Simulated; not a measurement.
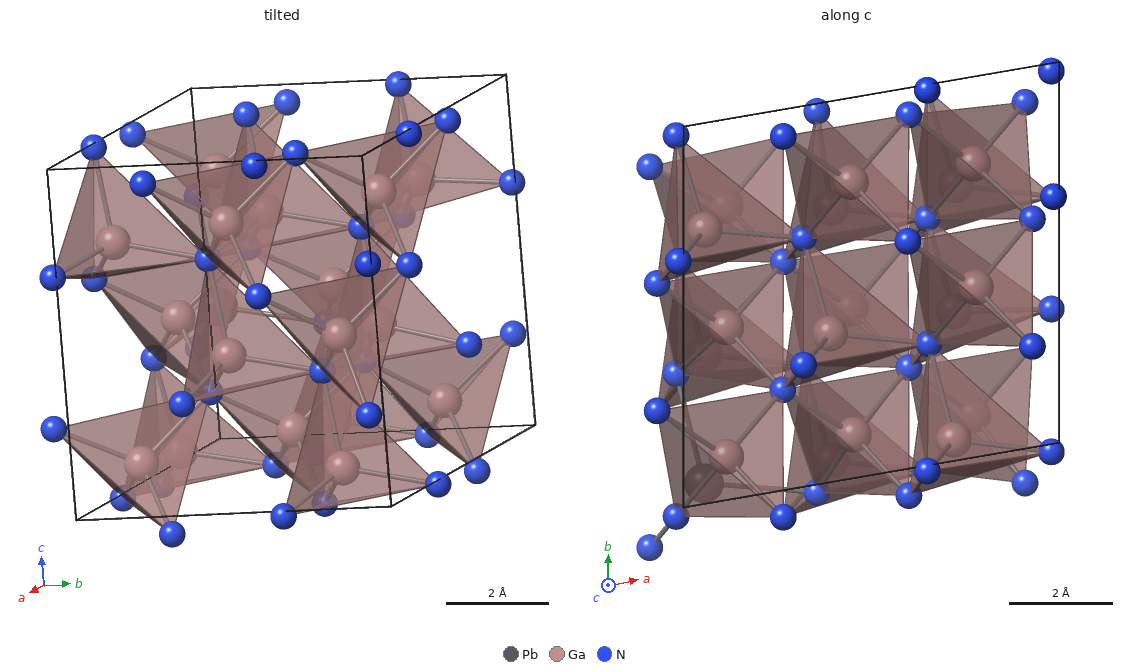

Crystal structure, polyhedral style, seen slightly off an axis and along the c axis. The parallelepiped is the simulation cell. A few atoms beyond the faces are included.

Edges and angles: a = 7.57 Å, b = 7.57 Å, c = 7.57 Å, α = 78.22°, β = 78.22°, γ = 78.22°.

The composition is Ga17PbN18.

Question: What kind of lattice is this?

Answer: Rhombohedral (trigonal R) lattice; the crystal system is trigonal.

Question: Give the coordination environment of Pb.

Answer: Four N in a tetrahedral arrangement at about 2.2 Å.

Question: Is the bonded network molecular, chain-like, layered or three-dimensional?

Answer: The bonds build a three-dimensional framework.

It goes back to a structure listed in the Materials Project, repeated into a supercell with a point defect put in. The atoms were relaxed in a fixed cell with the program, DFT PBEsol, scalar-relativistic, plane waves, PAW.

The PBEsol relaxation behind this (36 atoms in its input) took 46 s of wall time on 8 threads of AMD EPYC 9B14 (Zen 4), with a peak memory of 1.9 GiB. The host was shared, and the program was a development build.
